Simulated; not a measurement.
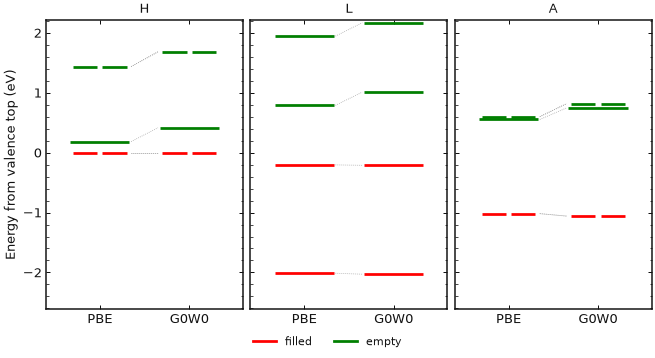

Levels at H, L and A in PBE and in G0W0, each set counted from its own valence top. Degenerate partners of corrected states are drawn at the same energy.

System: Te, space group P3_121, 3 atoms in the cell, relaxed with r2SCAN+rVV10; a = 4.471 Å, c = 5.949 Å (hexagonal axes). Starting point: PBE, built-in PAW set, no spin polarisation, no spin-orbit coupling, 6×6×2 k mesh, 420 eV cutoff, fixed occupations. Many-body step: G0W0 with empty bands 307, screening cutoff 120 eV and frequency treatment contour deformation.

By how much does the gap open?

Over the k points that were corrected, the smallest gap goes from 0.18 eV in PBE (direct at H) to 0.42 eV in G0W0 (direct at H), a change of +0.24 eV.

What are the quasiparticle weights at the band edges?

The quasiparticle weight (renormalisation factor) lies between 0.70 and 0.73 for the top filled and first empty levels.

Is the correction a rigid shift of the empty levels?

Counted from the valence top, the lowest empty level moves by +0.24 eV at H, +0.22 eV at L and +0.20 eV at A; over the 10 points that were corrected the shifts run from +0.20 to +0.24 eV: a spread of 0.04 eV on a mean of 0.22 eV, so one scissor shift describes this level well.

| k point | PBE direct gap (eV) | G0W0 direct gap (eV) |
| --- | --- | --- |
| H | 0.18 | 0.42 |
| L | 0.99 | 1.22 |
| A | 1.57 | 1.81 |

The k mesh is coarse (spacing up to 0.53 Å⁻¹), so the values aren't converged. The GW screening of so narrow a gap isn't settled on this k mesh. Spin-orbit coupling is left out, which matters for Te. The cell comes from a database of computed structures, and whether it is the stable form of this composition wasn't checked. Bands, cutoffs and mesh are finite, so these values aren't at the basis limit.

Time and hardware: the run behind this (3 atoms in its input) took 3 min (wall time) on 4 threads of Intel Xeon Platinum 8259CL (Skylake/Cascade Lake), with a peak memory of 1.7 GiB. The command was `dft run input.yaml --threads 4 --pin off --max-ram 7372MiB --backend cpu --events-out ev --progress --plain --runs-dir out`. The host was shared with other jobs. The program was a development build.
